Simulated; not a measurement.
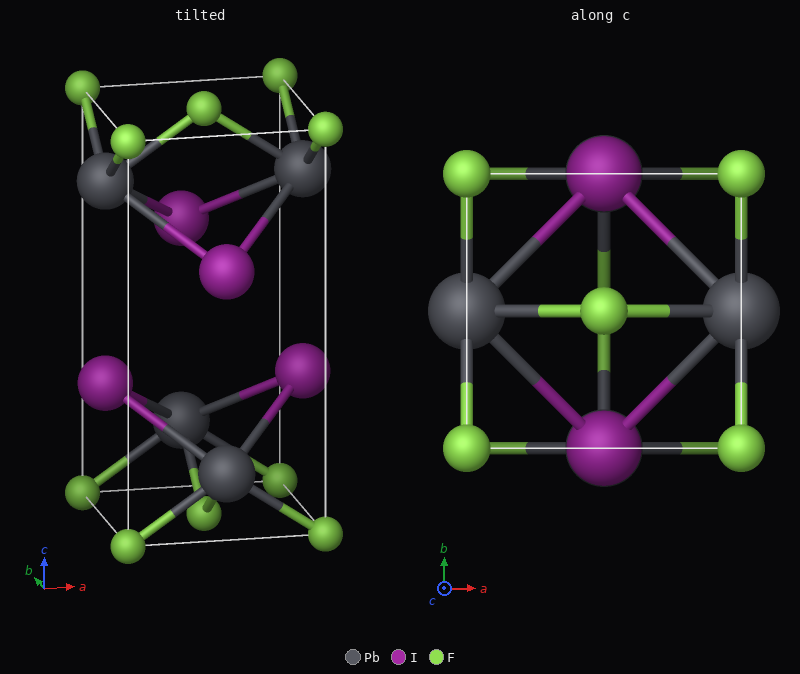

Ball-and-stick representation of a periodic structure, projected slightly off an axis and along the c axis. Atoms at the boundary of the conventional unit cell (the box) are drawn once for each face, edge or corner they touch. Cell: a = 4.25 Å, b = 4.25 Å, c = 8.82 Å, α = 90.00°, β = 90.00°, γ = 90.00°.

Note that this is a measured structure from the Crystallography Open Database, scaled to 100.8 % of the listed volume, and that it hasn't been relaxed. It was run through an electronic-structure code as a DFT input.

> State composition, symmetry and coordination.

Composition: PbIF. The atoms follow space group P4/nmm (No. 129); the Bravais lattice is primitive tetragonal. The arrangement is known as PbFCl type. Cell content 2 Pb, 2 I, 2 F; Z = 2. The coordination shell of Pb holds four I and four F (about 3.4 Å to I, 2.6 Å to F). Each I atom has four Pb at about 3.4 Å around it. About every F there are four Pb in a tetrahedral arrangement at about 2.6 Å. The contacts within bonding distance build PbIF layers parallel to (001).

Level of theory: DFT, PAW plane waves, r2SCAN. Settings were a cutoff energy of 500 eV, a 6×6×3 mesh of k-points, cold smearing of 0.1 eV, no spin polarisation.

> Classify it as metallic or gapped, with the value.

A semiconductor at this level, with a gap of 2.30 eV on the k-mesh.

> What does a Bader analysis give?

Pb +1.37 e; I -0.56 e; F -0.81 e.

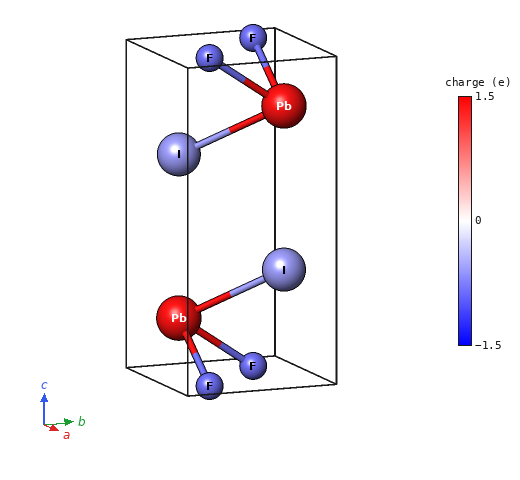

The atoms coloured by those charges. The run's cell of 6 atoms is drawn, so axes and origin can differ from the first picture.

> Has the structure come to rest?

No. The largest force is 0.15 eV/Å, on Pb. The pressure is 0.1 GPa, close to zero.

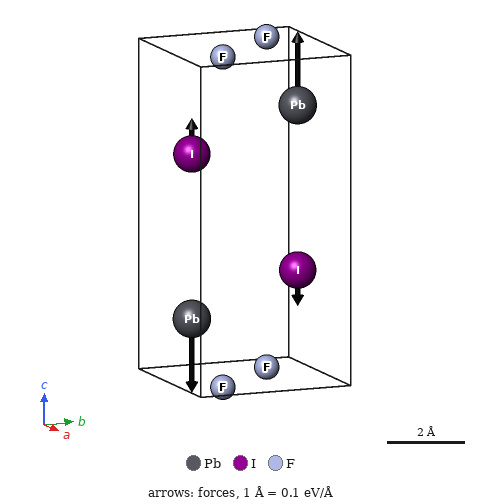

The forces as arrows. The run's cell of 6 atoms is drawn, so axes and origin can differ from the first picture.

The run behind this (6 atoms in its input) took 55 s on one thread (processor not recorded). The program was a development build.
